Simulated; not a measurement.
## SnO: single-point calculation

System: SnO (slab, 8 atoms in the cell).
Method: DFT PBE+D3(BJ), scalar-relativistic, plane waves, PAW, PAW set soft_1, no spin polarisation.

The structure derives from a Materials Project entry.

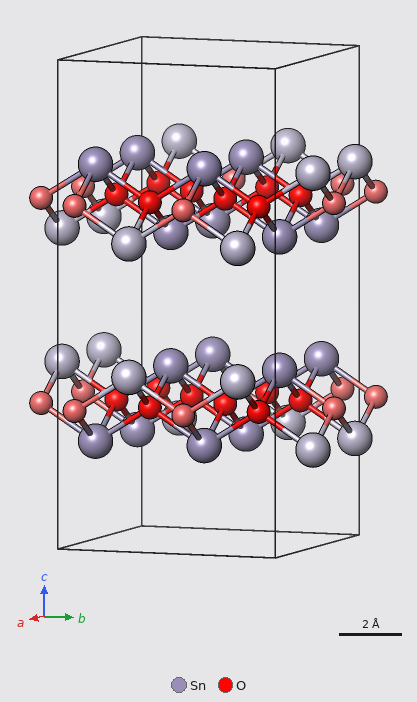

Fig. 1: The input geometry (ball-and-stick view of the 2 × 2 repeat of the cell, with the vacuum cut short, seen slightly off an axis; neighbours outside the cell are drawn fainter). Near neighbours in the crystal (not all of them lie inside the picture): Sn has 4 O at 2.25 Å; O has 4 Sn at 2.25 Å.

The input:
```yaml
crystal:
  lattice:
    - [3.8201630995, 0.0, 0.0]
    - [0.0, 3.8201630995, 0.0]
    - [0.0, 0.0, 22.2260821294]
  atoms:
    - { symbol: Sn, position: [0.75, 0.25, 0.2024648327] }
    - { symbol: O, position: [0.25, 0.25, 0.2556240231] }
    - { symbol: O, position: [0.75, 0.75, 0.2556240231] }
    - { symbol: Sn, position: [0.25, 0.75, 0.3087832136] }
    - { symbol: Sn, position: [0.25, 0.75, 0.5067488278] }
    - { symbol: O, position: [-0.25, 0.75, 0.5599080182] }
    - { symbol: O, position: [0.25, 1.25, 0.5599080182] }
    - { symbol: Sn, position: [-0.25, 1.25, 0.6130672086] }
basis:
  ecutwfc: 420
kpoints:
  mp_grid: { grid: [7, 7, 1] }
hamiltonian:
  xc: pbe
  pseudopotentials: { kind: paw, paw: { folder: soft_1 } }
  dispersion: d3bj
scf:
  occupations: { method: gaussian, width: 0.05 }
output:
  forces: true
  eigenvalues: true
  write_density: true
  write_potential: true
  elf: true
  volumetric_format: npy
efield:
  axis: 3
  dipole_correction: true
  ramp_width: 0.04
```

Run on 2 threads of Arm Neoverse V1, 24 GiB of memory available, shared host.

Launch command:
```bash
dft run input.yaml --threads 2 --pin off --max-ram 6144MiB --backend cpu --events-out ev --progress --plain --runs-dir out
```

Output:
```
Engine: dft, aarch64-unknown-linux-gnu
Pseudopotentials: kind: paw
Pseudopotential: Sn, paw, valence charge 14, recommended cutoff 420 eV (normal), [file]
Pseudopotential: O, paw, valence charge 6, recommended cutoff 420 eV (normal), [file]
Functional definition: PBE
  parameter kappa = 0.804
  parameter beta = 0.06672455060314922
  exchange = pbe_x(kappa = kappa, mu = beta*pi^2/3)
  correlation = pbe_c(beta = beta)
Crystal: 8 atoms, lattice volume = 324.360 Å³
Basis set: ecut = 420 eV, 6355 PW (Γ), exchange–correlation on 54×54×300 points (8 copies of the dense FFT grid, shifted against one another)
Bands: 48, of which v1, the nominal top of the filled ones, is band 40 counted from 1 (39 counted from 0)
Symmetry: 8 space group operations
k-points: 10 of 49
Non-local potential: Sn, projectors of the file, l = 0: 2, l = 1: 2, l = 2: 2, l = 3: 1
Non-local potential: O, projectors of the file, l = 0: 2, l = 1: 2, l = 2: 1
PAW form: soft (Blöchl's): semilocal exchange-correlation on the pseudo side does not see the compensation charge
PAW one-centre angular grid: Sn, 590 points (default); XC on 64 Gauss nodes
PAW one-centre angular grid: O, 110 points (default); XC on 64 Gauss nodes
Initial density: superposition of atomic densities (neutral atoms: chi_scale 0, normalization atom)
Initial wavefunctions: pseudopotential atomic-orbital guess
Functional: x = pbe(κ = 0.804, μ = 0.2195149727645171), c = pbe(β = 0.06672455060314922)
SCF iter   1: F=—  HF=-26376.211212 eV  |F-HF|=—  |Δ(HF+E_count)|=         —  Δρ=9.27e-2  dr2=3.31e1  ethr=3.10e-3  p=0.000 e·Å  D=2.13e-7 V/Å  ΔV_dip=-0.00 eV  dr2_dipole=2.02e-9  V_vac-E_F(+/−)=5.69/5.69 eV  ⟨swp⟩=7.0  Hψ=1811  notcnv=0
efield: sawtooth ramp at fractional position 0.8878 (placed from the atoms, in the widest stretch of the axis that holds none; the zero of the levels goes with the place), width 0.0400; the density the first Hamiltonian is built on has a dipole p = 0.000 e·Å; the dipole correction subtracts the counter field D = 2.13e-7 V/Å, which shifts the + side's vacuum level by -0.00 eV against the − side's; the planar-averaged density in the ramp window peaks in size at 1.7e-6 e/Å³
preconditioner: auto → Resta (q_TF=auto, 2.161 Å⁻¹)  ε∞=2.0  [insulator: Δε(μ)=3.332 eV  Ē_g=18.178 eV  σ=0.050 eV  W_gap=1.00  n_scr=50 (ndim 8)  ℏωp=18.4 eV  f_vac=0.459  D(μ)=0.00/eV (n_scr^D=0)  ε∞_Penn≈2.0  vacuum switching on, ρ_ref=2.4e-2 e/Å³]
SCF iter   2: F=—  HF=-26370.095007 eV  |F-HF|=—  |Δ(HF+E_count)|=    6.12e0  Δρ=6.53e-2  dr2=1.03e1  ethr=3.10e-3  p=0.000 e·Å  D=5.36e-5 V/Å  ΔV_dip=-0.00 eV  dr2_dipole=6.38e-8  V_vac-E_F(+/−)=3.16/3.16 eV  ⟨swp⟩=4.8  Hψ=1258  notcnv=0  defer=31
SCF iter   3: F=—  HF=-26368.160726 eV  |F-HF|=—  |Δ(HF+E_count)|=    1.93e0  Δρ=1.43e-2  dr2=6.23e-1  ethr=3.10e-3  p=-0.000 e·Å  D=-3.85e-6 V/Å  ΔV_dip=0.00 eV  dr2_dipole=5.69e-10  V_vac-E_F(+/−)=4.18/4.18 eV  ⟨swp⟩=3.0  Hψ=854  notcnv=0  defer=33
SCF iter   4: F=—  HF=-26368.106893 eV  |F-HF|=—  |Δ(HF+E_count)|=   5.38e-2  Δρ=5.73e-3  dr2=1.83e-1  ethr=7.79e-4  p=0.000 e·Å  D=5.78e-5 V/Å  ΔV_dip=-0.00 eV  dr2_dipole=7.68e-8  V_vac-E_F(+/−)=3.56/3.56 eV  ⟨swp⟩=2.9  Hψ=752  notcnv=0  defer=32
SCF iter   5: F=—  HF=-26368.074707 eV  |F-HF|=—  |Δ(HF+E_count)|=   3.22e-2  Δρ=1.99e-3  dr2=2.09e-2  ethr=2.29e-4  p=-0.000 e·Å  D=-2.49e-5 V/Å  ΔV_dip=0.00 eV  dr2_dipole=1.65e-8  V_vac-E_F(+/−)=3.84/3.84 eV  ⟨swp⟩=2.7  Hψ=621  notcnv=0  defer=32
SCF iter   6: F=—  HF=-26368.071041 eV  |F-HF|=—  |Δ(HF+E_count)|=   3.67e-3  Δρ=3.72e-4  dr2=2.19e-3  ethr=2.62e-5  p=0.000 e·Å  D=3.96e-5 V/Å  ΔV_dip=-0.00 eV  dr2_dipole=4.32e-8  V_vac-E_F(+/−)=3.84/3.84 eV  ⟨swp⟩=2.6  Hψ=655  notcnv=0  defer=32
SCF iter   7: F=—  HF=-26368.070946 eV  |F-HF|=—  |Δ(HF+E_count)|=   9.52e-5  Δρ=3.60e-4  dr2=6.69e-4  ethr=2.74e-6  p=-0.000 e·Å  D=-1.56e-5 V/Å  ΔV_dip=0.00 eV  dr2_dipole=6.49e-9  V_vac-E_F(+/−)=3.90/3.90 eV  ⟨swp⟩=2.9  Hψ=895  notcnv=0  defer=32
SCF iter   8: F=—  HF=-26368.070803 eV  |F-HF|=—  |Δ(HF+E_count)|=   1.43e-4  Δρ=6.37e-5  dr2=1.77e-5  ethr=8.36e-7  p=0.000 e·Å  D=2.37e-5 V/Å  ΔV_dip=-0.00 eV  dr2_dipole=1.54e-8  V_vac-E_F(+/−)=3.89/3.89 eV  ⟨swp⟩=2.1  Hψ=630  notcnv=0  defer=32
SCF iter   9: F=—  HF=-26368.070581 eV  |F-HF|=—  |Δ(HF+E_count)|=   2.22e-4  Δρ=3.63e-5  dr2=5.31e-6  ethr=2.21e-8  p=-0.000 e·Å  D=-3.32e-5 V/Å  ΔV_dip=0.00 eV  dr2_dipole=3.33e-8  V_vac-E_F(+/−)=3.89/3.89 eV  ⟨swp⟩=2.2  Hψ=711  notcnv=0  defer=32
SCF iter  10: F=—  HF=-26368.070580 eV  |F-HF|=—  |Δ(HF+E_count)|=   9.49e-7  Δρ=7.41e-6  dr2=2.05e-7  ethr=6.64e-9  p=0.000 e·Å  D=4.25e-6 V/Å  ΔV_dip=-0.00 eV  dr2_dipole=4.66e-10  V_vac-E_F(+/−)=3.89/3.89 eV  ⟨swp⟩=2.0  Hψ=610  notcnv=0  defer=32
SCF iter  11: F=-26368.070580 eV  HF=-26368.070580 eV  |F-HF|=1.83e-9  |Δ(HF+E_count)|=   3.24e-9  Δρ=1.39e-6  dr2=3.40e-9  ethr=1.25e-10  p=0.000 e·Å  D=1.24e-6 V/Å  ΔV_dip=-0.00 eV  dr2_dipole=2.96e-11  V_vac-E_F(+/−)=3.89/3.89 eV  ⟨swp⟩=21.1  Hψ=4493  notcnv=0
SCF 1 converged in 11 iterations: F = -26368.070580 eV  dr2 = 3.40e-9
  greatest PAW one-centre occupation: 0.993 electrons in one spin orbital (limit 2), on the Sn atom at site 7 (counted from 0), in its partial waves of l = 2
```

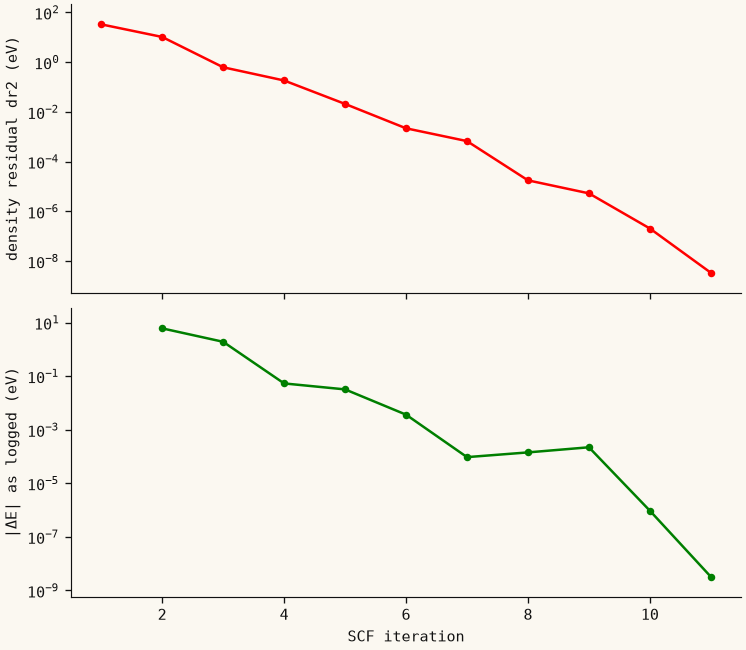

Fig. 2: Convergence of the self-consistent field: density residual dr2 and size of the energy change against the SCF iteration. The residual falls at every step.

```
WARN: The output density's exchange-correlation potential varies sharply where the density is thin. Do not read a vacuum level from v_tot or v_xc, or from such a field of the output density. On a cell that repeats whose density bears no net charge and no dipole along the vacuum's axis use v_es (v_loc + v_h of the components); under efield.dipole_correction with no amplitude use v_es + v_field, which holds any external_charges[].barrier, or the levels of the report's work_function block, which leave it out; under a non-zero efield.amplitude the vacuum is tilted and has no level; on a cell that repeats and bears such a dipole with no correction it is tilted too, and efield.dipole_correction with no amplitude gives each side of its ramp a level where efield: is served; in a cell that repeats whose density bears a net charge (total_charge, or a fill off its count) it is curved and has none; of a slab under crystal.periodic whose density bears no net charge use v_es, which has a level on each side, short of where the two are joined; of another it falls or rises all the way out and has none; of a slab beside external_charges read slab_vacuum_level instead, which it has where they leave it neutral. The grid or the basis barely resolves most such structure, and the values can differ between equally converged runs; as a rule a tighter scf.convergence.dr2_threshold does not remove it. Where the density itself ripples (under the LDA too) a higher basis.ecutwfc lessens it. The files hold the spikes' plane waves up to the density's cutoff. Files: v_tot_of_output_density and the like, and their columns of v_z.tsv (output.write_potential); v_xc_of_output_density and the like, and their columns of v_comp_z.tsv (output.write_potential_components). Measured: with its Gaussian average of σ = 0.25 Å subtracted twice, the exchange-correlation potential is over 0.1 eV at 582 of the grid points where the equally averaged density (valence and model cores) is under 1e-3 e/Å³, and 0.996 eV at the most among them, at an averaged density of 2.1e-7 e/Å³. The input density's (outcome.potential() and, of a run that writes arrays, v_tot and v_xc) is over 0.1 eV, so measured, at 491 points of its own thin density, 0.437 eV at the most. See output.write_potential in the manual, Limitations
SCF converged after 11 iterations
Free energy (F): -26368.070580 eV
Harris-Foulkes:  -26368.070580 eV  (|F-HF|=1.83e-9)
Internal energy: -26368.070580 eV  (E = F + TS)
E sigma→0 (E₀):  -26368.070580 eV
Fermi energy:    2.280391 eV
Dipole field:    D = -0.000005 V/Å  (p = -0.000008 e·Å, saw-weighted, corrected)
Work function:   Φ+ = 3.8898 eV   Φ− = 3.8897 eV
Levels:          The Fermi level and band energies are counted from a zero that moves with the ramp; work functions are not
--- Per-component energies (eV) ---
  E_band       = -989.655830
  E_kinetic    = 1341.932561
  E_local      = -38558.770009  (includes V_loc(G=0)·N_el)
  E_nonlocal   = 790.029577
  E_hartree    = 18791.883431
  E_xc         = -788.136947
  E_vxc        = -683.461050  (∫ρ·V_xc dr)
  E_paw        = -18126.146152  (= ΣΔE_a)
  E_vpaw       = -1463.157734  (= ΣTr[D̂ρ^β])
  E_aug_tail   = 0.004178  (compensation charges beyond the density's cutoff)
  E_efield     = 0.000000  (sawtooth field / dipole correction)
  E_vefield    = 0.000000  (∫n·V_field dr)
  E_ewald      = 10182.354107
  E_disp       = -1.221326  (pairwise vdW)
  E_smearing   = -0.000000  (= −TS)
  E_closure    = -0.000000  (closes the sum)
  Σ components = -26368.070580   (vs F -26368.070580, Δ=0.00e0)
--- Forces (eV/Å), atoms counted from 1 ---
  atom   1  Sn     0.00000000     0.00000000     0.01069248
  atom   2  O     -0.00000000     0.00000000    -0.00163130
  atom   3  O      0.00000000     0.00000000    -0.00163130
  atom   4  Sn     0.00000000     0.00000000    -0.02446413
  atom   5  Sn     0.00000000     0.00000000     0.02444485
  atom   6  O      0.00000000     0.00000000     0.00164295
  atom   7  O      0.00000000     0.00000000     0.00164295
  atom   8  Sn     0.00000000     0.00000000    -0.01069457
  max |Σ_I F_I| component: 1.93e-6 eV/Å
--- Band table (eV; the first three rows and the last of 10) ---
  k-point 0: bands = ["-19.8068", "-19.8067", "-19.4474", "-19.4474", "-19.4046", "-19.4046", "-19.4042", "-19.4042", "-19.3943", "-19.3942", "-19.3619", "-19.3619", "-19.3589", "-19.3571", "-19.3298", "-19.3281", "-19.3230", "-19.3230", "-19.3225", "-19.3225", "-17.8722", "-17.8718", "-15.3728", "-15.3728", "-6.1648", "-6.0936", "-3.8719", "-3.8719", "-3.8703", "-3.8703", "-3.1022", "-2.8184", "-1.2928", "-1.2920", "-0.8845", "-0.8845", "-0.8838", "-0.8838", "0.4555", "0.9659", "3.6001", "3.9555", "3.9570", "4.7804", "5.9183", "6.3081", "6.3081", "6.4537"]
  k-point 1: bands = ["-19.7974", "-19.7973", "-19.4475", "-19.4474", "-19.4072", "-19.4068", "-19.4040", "-19.4035", "-19.3985", "-19.3985", "-19.3889", "-19.3884", "-19.3593", "-19.3592", "-19.3524", "-19.3506", "-19.3235", "-19.3231", "-19.3153", "-19.3136", "-17.7102", "-17.7097", "-15.4683", "-15.4682", "-6.1108", "-6.0463", "-3.8714", "-3.8628", "-3.7451", "-3.7435", "-3.3153", "-3.1231", "-1.5245", "-1.5056", "-1.0615", "-1.0607", "-0.9099", "-0.7912", "0.5007", "0.9909", "4.0667", "4.3553", "4.3725", "5.2201", "5.4447", "5.7322", "6.1713", "6.4859"]
  k-point 2: bands = ["-19.7713", "-19.7712", "-19.5397", "-19.5394", "-19.4129", "-19.4126", "-19.4077", "-19.4076", "-19.4030", "-19.4028", "-19.4006", "-19.4001", "-19.3519", "-19.3517", "-19.3355", "-19.3338", "-19.3262", "-19.3259", "-19.3114", "-19.3096", "-17.2994", "-17.2990", "-15.7554", "-15.7553", "-5.9315", "-5.8813", "-4.0191", "-3.9382", "-3.7131", "-3.6945", "-3.3807", "-3.3793", "-1.9260", "-1.9139", "-1.5360", "-1.5350", "-0.8062", "-0.5132", "0.5408", "0.9732", "4.2649", "4.6629", "4.6953", "5.1023", "5.1917", "5.8335", "5.9101", "6.4729"]
  k-point 9: bands = ["-19.7421", "-19.7417", "-19.7279", "-19.7275", "-19.4145", "-19.4143", "-19.4129", "-19.4128", "-19.3819", "-19.3818", "-19.3800", "-19.3800", "-19.3192", "-19.3187", "-19.3163", "-19.3158", "-19.3041", "-19.3023", "-19.3018", "-19.2999", "-16.3230", "-16.3227", "-16.1932", "-16.1929", "-6.6333", "-6.6230", "-6.5006", "-6.4902", "-3.2459", "-3.2270", "-3.0128", "-3.0025", "-0.4988", "-0.4971", "-0.2657", "-0.2657", "-0.2606", "0.0699", "0.1372", "0.4207", "3.6359", "3.8946", "3.9647", "4.2251", "5.6020", "5.7643", "6.2126", "6.3333"]
```

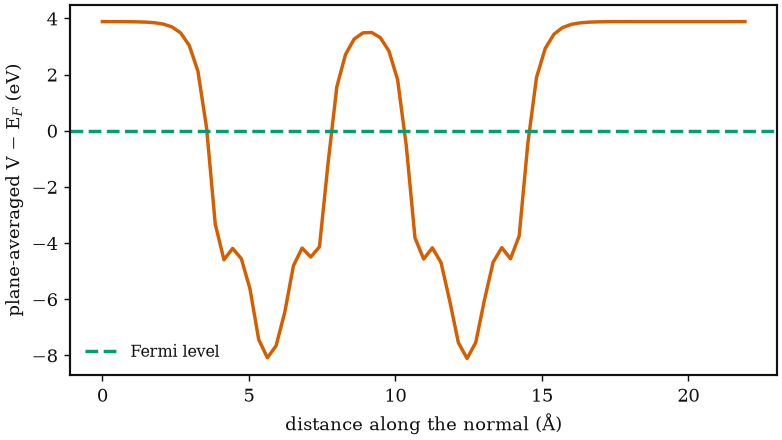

Fig. 3: Plane average of the electrostatic potential energy of an electron across the cell, from the Fermi level. The vacuum level lies 3.89 eV above the Fermi level.

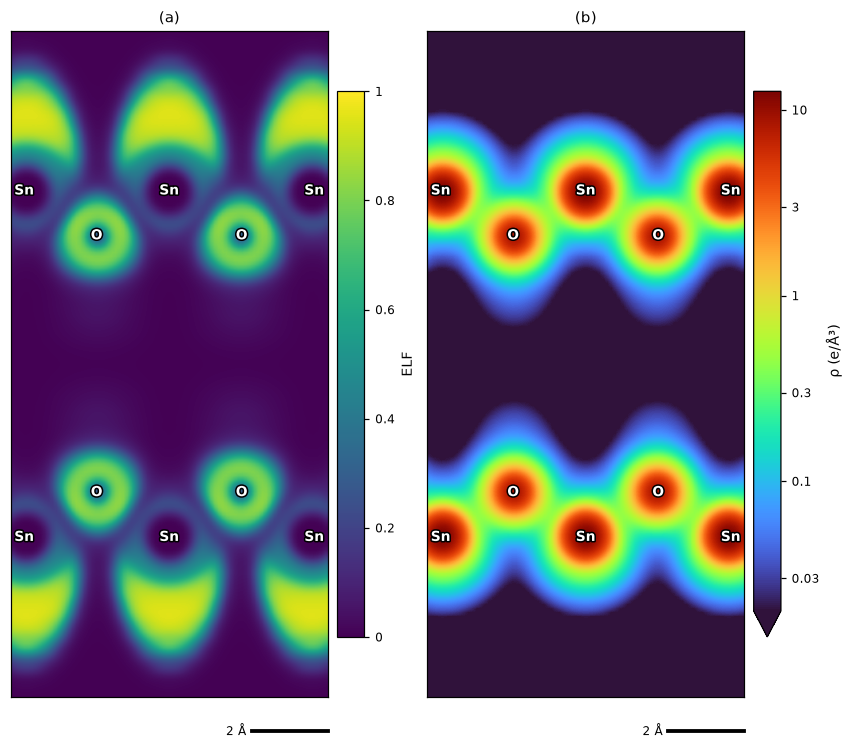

Fig. 4: (a) electron localisation function; (b) valence charge density (pseudo) on the (100) plane of the calculation cell, a cut from vacuum to vacuum. Sn–O (2.25 Å): ρ is about 0.44 e/Å³ halfway; the ELF is about 0.20 at the midpoint. The density dies away to nearly zero in the vacuum. In a PAW calculation such maps are meaningful between the atoms, not at the nuclei.

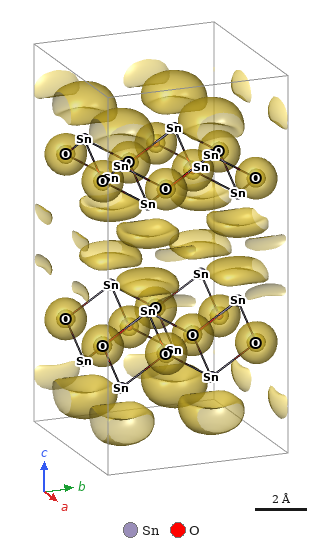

Fig. 5: Isosurface of the ELF at 0.7 (yellow), seen at an oblique angle. Only the valence region is drawn (cores and ρ < 0.01 e/Å³ removed). Sticks mark near contacts. Counts are for one cell; the picture repeats the cell along the surface. Along the contacts the grid gives the following. Sn–O (2.25 Å): the ELF is about 0.20 at the midpoint.

Results in brief:

| quantity | value |
| --- | --- |
| outcome | converged |
| electrons treated | 80 |
| free energy | −26368.0706 eV |
| vacuum level above the Fermi level, top face | 3.89 eV |
| vacuum level above the Fermi level, bottom face | 3.89 eV |
| Fermi energy | 2.280 eV |
| gap on the k-point mesh | 2.56 eV |
| vacuum level above the Fermi level (upper face) | 3.89 eV |
| largest force (length of the vector) | 0.024 eV/Å |
| wall time | 11 s (CPU time 22 s) |
| peak memory | 0.55 GiB |

Notes:

Warnings of the run: the exchange-correlation potential is rough where the density is thin.
